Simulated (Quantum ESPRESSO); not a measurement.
**Single-point calculation, with input and output: TiSi2**

TiSi2 (3 atoms in the cell), computed with Kohn-Sham DFT of a periodic cell, LDA, GBRV 1.5 LDA, no spin polarisation (Quantum ESPRESSO 7.5).

The structure derives from a Materials Project entry. The volume is scaled by 0.98.

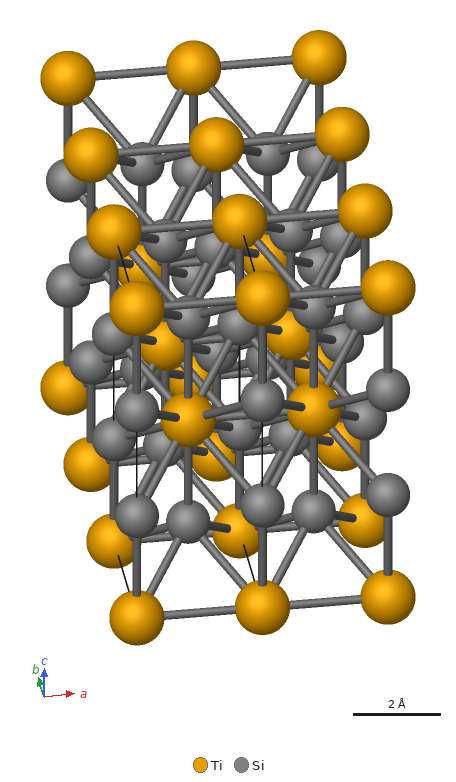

**Figure 1.** The input geometry (ball-and-stick view of the cell 2 times as large as that of the calculation, set on its symmetry axes, repeated 2 × 3 × 1, seen at an oblique angle). An atom can appear more than once, as a periodic image.

**Input**
```
&CONTROL
  calculation = 'scf'
  prefix = 'pwscf'
  outdir = './tmp'
  pseudo_dir = './pseudo'
  tstress = .true.
  disk_io = 'nowf'
/
&SYSTEM
  ibrav = 0
  nat = 3
  ntyp = 2
  ecutwfc = 45
  ecutrho = 360
  nbnd = 16
  occupations = 'smearing'
  smearing = 'fd'
  degauss = 0.00367493
/
&ELECTRONS
  conv_thr = 6d-10
  electron_maxstep = 120
  mixing_beta = 0.5
/
ATOMIC_SPECIES
Ti    47.8670 ti_lda_v1.4.uspp.F.UPF
Si    28.0850 si_lda_v1.uspp.F.UPF
CELL_PARAMETERS angstrom
  -1.4629866552    1.7006388484    4.1838131348
   1.4629866552   -1.7006388484    4.1838131348
   1.4629866552    1.7006388484   -4.1838131348
ATOMIC_POSITIONS crystal
Ti     0.0000000000    0.0000000000    0.0000000000
Si     0.6700780000    0.6700780000    0.0000000000
Si     0.3299220000    0.3299220000    0.0000000000
K_POINTS automatic
12 12 12 0 0 0
```

Run on 2 threads of Arm Neoverse V2, 24 GiB of memory available, shared host.

Run as:
```bash
OMP_NUM_THREADS=1 mpirun -n 2 pw.x -nk 2 -in pw.in > pw.out
```

**What the program printed**
```
This program is part of the open-source Quantum ESPRESSO suite
     for quantum simulation of materials; please cite
         "P. Giannozzi et al., J. Phys.:Condens. Matter 21 395502 (2009);
         "P. Giannozzi et al., J. Phys.:Condens. Matter 29 465901 (2017);
         "P. Giannozzi et al., J. Chem. Phys. 152 154105 (2020);
          URL
     in publications or presentations arising from this work. More details at

     Message from routine setup:
     using ibrav=0 with symmetry is DISCOURAGED, use correct ibrav instead

     K-points division:     npool     =       2
     Subspace diagonalization in iterative solution of the eigenvalue problem:
     a serial algorithm will be used

     G-vector sticks info
     --------------------
     sticks:   dense  smooth     PW     G-vecs:    dense   smooth      PW
     Sum        1915     959    363                32405    11455    2691

     Using Slab Decomposition

     bravais-lattice index     =            0
     lattice parameter (alat)  =       8.9711  a.u.
     unit-cell volume          =     280.9838 (a.u.)^3
     number of atoms/cell      =            3
     number of atomic types    =            2
     number of electrons       =        20.00
     number of Kohn-Sham states=           16
     kinetic-energy cutoff     =      45.0000  Ry
     charge density cutoff     =     360.0000  Ry
     scf convergence threshold =      6.0E-10
     mixing beta               =       0.5000
     number of iterations used =            8  plain     mixing
     Exchange-correlation= SLA  PZ   NOGX NOGC
                           (   1   1   0   0   0   0   0)

     celldm(1)=   8.971084  celldm(2)=   0.000000  celldm(3)=   0.000000
     celldm(4)=   0.000000  celldm(5)=   0.000000  celldm(6)=   0.000000

     crystal axes: (cart. coord. in units of alat)
               a(1) = (  -0.308173   0.358233   0.881305 )
               a(2) = (   0.308173  -0.358233   0.881305 )
               a(3) = (   0.308173   0.358233  -0.881305 )

     reciprocal axes: (cart. coord. in units 2 pi/alat)
               b(1) = (  0.000000  1.395738  0.567341 )
               b(2) = (  1.622466 -0.000000  0.567341 )
               b(3) = (  1.622466  1.395738  0.000000 )

     PseudoPot. # 1 for Ti read from file:
     ti_lda_v1.4.uspp.F.UPF
     Pseudo is Ultrasoft + core correction, Zval = 12.0
     Generated by new atomic code, or converted to UPF format
     Using radial grid of  851 points,  6 beta functions with:
                l(1) =   0
                l(2) =   0
                l(3) =   1
                l(4) =   1
                l(5) =   2
                l(6) =   2
     Q(r) pseudized with  6 coefficients,  rinner =    1.000   1.000   1.000
                                                       1.000   1.000

     PseudoPot. # 2 for Si read from file:
     si_lda_v1.uspp.F.UPF
     Pseudo is Ultrasoft + core correction, Zval =  4.0
     Generated by new atomic code, or converted to UPF format
     Using radial grid of  899 points,  6 beta functions with:
                l(1) =   0
                l(2) =   0
                l(3) =   1
                l(4) =   1
                l(5) =   2
                l(6) =   2
     Q(r) pseudized with  8 coefficients,  rinner =    0.900   0.900   0.900
                                                       0.900   0.900

     atomic species   valence    mass     pseudopotential
     Ti               12.00    47.86700     Ti( 1.00)
     Si                4.00    28.08500     Si( 1.00)

      8 Sym. Ops., with inversion, found

   Cartesian axes

     site n.     atom                  positions (alat units)
         1        Ti     tau(   1) = (   0.0000000   0.0000000   0.0000000  )
         2        Si     tau(   2) = (  -0.0000000  -0.0000000   1.1810861  )
         3        Si     tau(   3) = (   0.0000000  -0.0000000   0.5815238  )

     number of k points=   280  Fermi-Dirac smearing, width (Ry)=  0.0037

     Number of k-points >= 100: set verbosity='high' to print them.

     Dense  grid:    32405 G-vectors     FFT dimensions: (  60,  60,  60)

     Smooth grid:    11455 G-vectors     FFT dimensions: (  40,  40,  40)

     Check: negative core charge=   -0.000006

     Initial potential from superposition of free atoms

     starting charge      18.9988, renormalised to      20.0000

     negative rho (up, down):  7.016E-04 0.000E+00
     Starting wfcs are   18 randomized atomic wfcs

     Self-consistent Calculation

     iteration #  1     ecut=    45.00 Ry     beta= 0.50
     Davidson diagonalization with overlap
     ethr =  1.00E-02,  avg # of iterations =  3.6

     Threshold (ethr) on eigenvalues was too large:
     Diagonalizing with lowered threshold

     Davidson diagonalization with overlap
     ethr =  6.22E-04,  avg # of iterations =  2.0

     negative rho (up, down):  6.444E-04 0.000E+00

     total energy              =    -138.58241965 Ry
     estimated scf accuracy    <       0.13792895 Ry

     iteration #  2     ecut=    45.00 Ry     beta= 0.50
     Davidson diagonalization with overlap
     ethr =  6.90E-04,  avg # of iterations =  2.2

     negative rho (up, down):  5.033E-04 0.000E+00

     total energy              =    -138.59634451 Ry
     estimated scf accuracy    <       0.03769575 Ry

     iteration #  3     ecut=    45.00 Ry     beta= 0.50
     Davidson diagonalization with overlap
     ethr =  1.88E-04,  avg # of iterations =  2.6

     negative rho (up, down):  4.772E-04 0.000E+00

     total energy              =    -138.60373294 Ry
     estimated scf accuracy    <       0.03151920 Ry

     iteration #  4     ecut=    45.00 Ry     beta= 0.50
     Davidson diagonalization with overlap
     ethr =  1.58E-04,  avg # of iterations =  1.6

     negative rho (up, down):  4.214E-04 0.000E+00

     total energy              =    -138.60855021 Ry
     estimated scf accuracy    <       0.00026490 Ry

     iteration #  5     ecut=    45.00 Ry     beta= 0.50
     Davidson diagonalization with overlap
     ethr =  1.32E-06,  avg # of iterations =  6.6

     negative rho (up, down):  3.920E-04 0.000E+00

     total energy              =    -138.60867857 Ry
     estimated scf accuracy    <       0.00007412 Ry

     iteration #  6     ecut=    45.00 Ry     beta= 0.50
     Davidson diagonalization with overlap
     ethr =  3.71E-07,  avg # of iterations =  2.4

     negative rho (up, down):  3.873E-04 0.000E+00

     total energy              =    -138.60869445 Ry
     estimated scf accuracy    <       0.00002299 Ry

     iteration #  7     ecut=    45.00 Ry     beta= 0.50
     Davidson diagonalization with overlap
     ethr =  1.15E-07,  avg # of iterations =  1.6

     negative rho (up, down):  3.861E-04 0.000E+00

     total energy              =    -138.60869865 Ry
     estimated scf accuracy    <       0.00000025 Ry

     iteration #  8     ecut=    45.00 Ry     beta= 0.50
     Davidson diagonalization with overlap
     ethr =  1.26E-09,  avg # of iterations =  4.7

     negative rho (up, down):  3.861E-04 0.000E+00

     total energy              =    -138.60869901 Ry
     estimated scf accuracy    <          4.9E-09 Ry

     iteration #  9     ecut=    45.00 Ry     beta= 0.50
     Davidson diagonalization with overlap
     ethr =  2.46E-11,  avg # of iterations =  3.7

     negative rho (up, down):  3.861E-04 0.000E+00

     total energy              =    -138.60869901 Ry
     estimated scf accuracy    <          6.1E-09 Ry

     iteration # 10     ecut=    45.00 Ry     beta= 0.50
     Davidson diagonalization with overlap
     ethr =  2.46E-11,  avg # of iterations =  2.2

     negative rho (up, down):  3.861E-04 0.000E+00

     End of self-consistent calculation

     Number of k-points >= 100: set verbosity='high' to print the bands.

     the Fermi energy is    12.4270 ev

!    total energy              =    -138.60869901 Ry
     estimated scf accuracy    <          2.8E-12 Ry
     smearing contrib. (-TS)   =      -0.00081501 Ry
     internal energy E=F+TS    =    -138.60788400 Ry

     The total energy is F=E-TS. E is the sum of the following terms:
     one-electron contribution =     -46.01130510 Ry
     hartree contribution      =      32.39888838 Ry
     xc contribution           =     -26.78571097 Ry
     ewald contribution        =     -98.20975632 Ry

     convergence has been achieved in  10 iterations

     Computing stress (Cartesian axis) and pressure

     negative rho (up, down):  3.861E-04 0.000E+00
          total   stress  (Ry/bohr**3)                   (kbar)     P=      -38.68
  -0.00022166   0.00000000   0.00000000          -32.61        0.00        0.00
   0.00000000  -0.00026508   0.00000000            0.00      -38.99        0.00
   0.00000000   0.00000000  -0.00030218            0.00        0.00      -44.45

=------------------------------------------------------------------------------=
   JOB DONE.
=------------------------------------------------------------------------------=
```

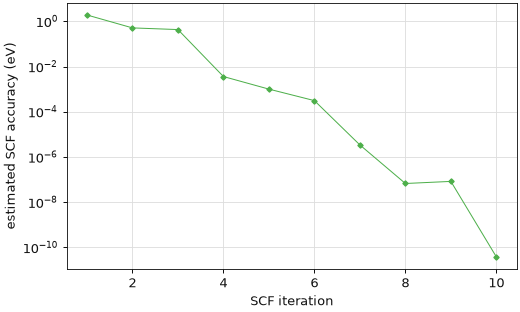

**Figure 2.** Convergence of the self-consistent field: estimated SCF accuracy against the iteration. The field takes 10 iterations in all.

**Key numbers**

| quantity | value |
| --- | --- |
| outcome | converged |
| space group (tolerance 0.01 Å) | Immm (71) |
| electrons treated | 20 |
| free energy | −1885.8674 eV |
| Fermi energy | 12.427 eV |
| gap on the k-point mesh | none (metallic) |
| pressure | −3.87 GPa |
| wall time | 89 s (CPU time 3 min) |
| peak memory | 0.32 GiB |

**Notes**

Notes on the run: negative rho.
